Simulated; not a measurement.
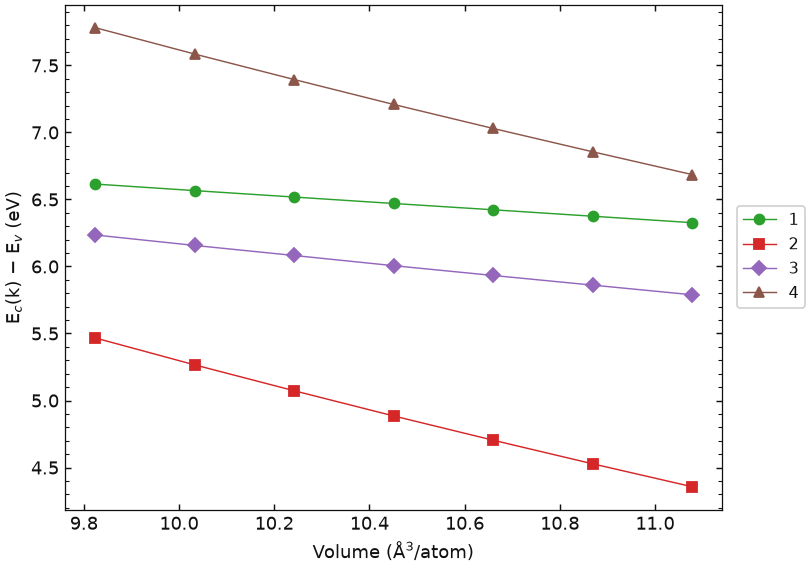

Lowest conduction level at each named k point, counted from the valence-band top at Γ. The curves are numbered.

System: wurtzite AlN, space group P6_3mc (No. 186), 4 atoms in the cell. The cell is scaled at fixed shape and fractional positions. At 10.45 Å³/atom, a = 3.113 Å, c = 4.981 Å (hexagonal axes). r2SCAN, all-electron LAPW, no spin polarisation, no spin-orbit coupling, 10×10×6 k mesh, Fermi-Dirac smearing of 0.05 eV.

### Which curve belongs to which k point: A, L, M and Γ?

1 is M; 2 is Γ; 3 is L; 4 is A. Γ falls by 1.11 eV, L falls by 0.45 eV, M falls by 0.29 eV and A falls by 1.09 eV.

### Which of these conduction levels is lowest, and does that change?

The lowest is the one at Γ, over the whole range, so among these points the gap stays direct.

LDA, GGA and most meta-GGA functionals understate gaps.

Timing: 7 timed runs behind this (inputs of 4 atoms) needed 16 to 25 s of wall time each (median 25 s), on 2 threads of AMD EPYC 7B13 (Zen 3) or AMD EPYC 7R43 (Zen 3). The hosts were shared with other jobs. The program was a development build.
